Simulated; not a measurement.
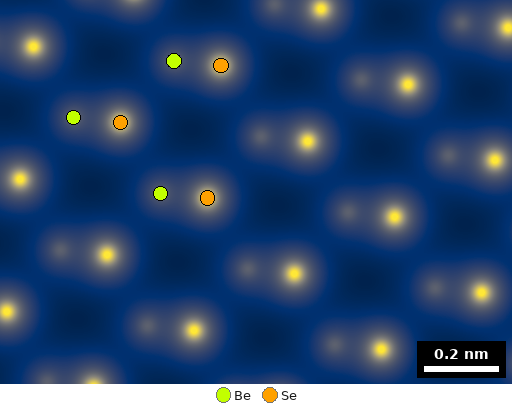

Projected-potential map of BeSe (F-43m, No. 216) along [110]. Computed as the sum of neutral-atom potentials (tabulated electron scattering factors, B = 0.3 Å²) projected along the beam and smoothed by 0.25 Å; brighter is more positive. The display is stretched by a gamma of 0.7; percentages refer to the linear signal. Structure: the end point of a relaxation (final pressure about 1.4 GPa) with the program, DFT, PAW plane waves, pbe.

Coloured dots in one corner mark the columns of the model.

Q: Interpret the image.

A: The columns repeat on a centred rectangular net of 3.64 × 5.15 Å (plane group cm). The brightest columns hold 1 Se per repeat; in falling brightness follow 1 Be (about 20 %). Brightness is counted from the darkest point of the image. The closest visible columns (Be and Se) are 1.29 Å apart in projection. Along the beam the structure repeats every 3.64 Å (by the cell; the image doesn't show it).

Q: What mean inner potential do neutral atoms give for this crystal?

A: About 14 V (the sum of the forward scattering factors over the cell volume; bonding usually lowers the true value).

Time and hardware: the run behind this (2 atoms in its input) took 16 s (wall time) on 2 threads of Arm Neoverse N1, with a peak memory of 0.32 GiB. The command was `dft run input.yaml --threads 2 --pin off --max-ram 2560MiB --backend cpu --events-out ev --progress --plain --runs-dir out`. The host was shared with other jobs. The program was a development build.
